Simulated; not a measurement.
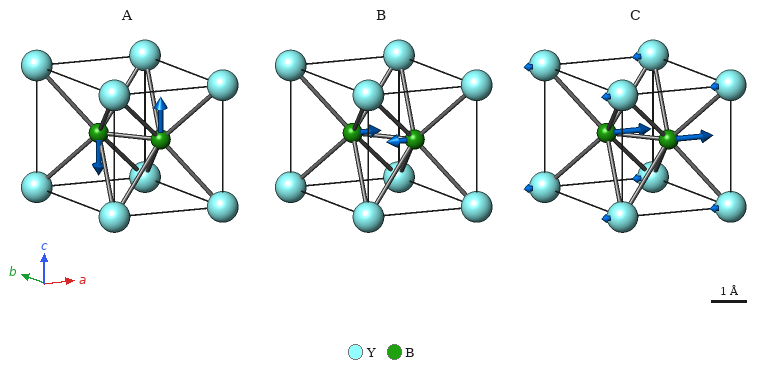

Modes of solid YB2 at 0.98 times its rest volume, space group P6/mmm (No. 191), at the zone centre (one member of each degenerate set). The blue arrows give the relative displacements of the atoms. Style: ball-and-stick. Shown: the cell of the calculation, from a free direction.

The calculation used an electronic-structure code, DFT PBE, scalar-relativistic, plane waves, PAW.

The frequencies depend somewhat on the k-mesh and the smearing.

Which are infrared-active and which Raman-active?

A is B₁g, silent by symmetry (neither infrared- nor Raman-active) (598 cm⁻¹). B is E₂g, Raman-active by symmetry (627 cm⁻¹). C is E₁u, infrared-active by symmetry (353 cm⁻¹). The crystal has a centre of inversion, so no mode is both. In a metal the free carriers screen the infrared response.

Cost: the PBE phonon run behind this needed 3.7 min on 2 threads of Intel Xeon Platinum 8259CL (Skylake/Cascade Lake), with a peak memory of 0.95 GiB. The host was shared with other jobs. The program was a development build.
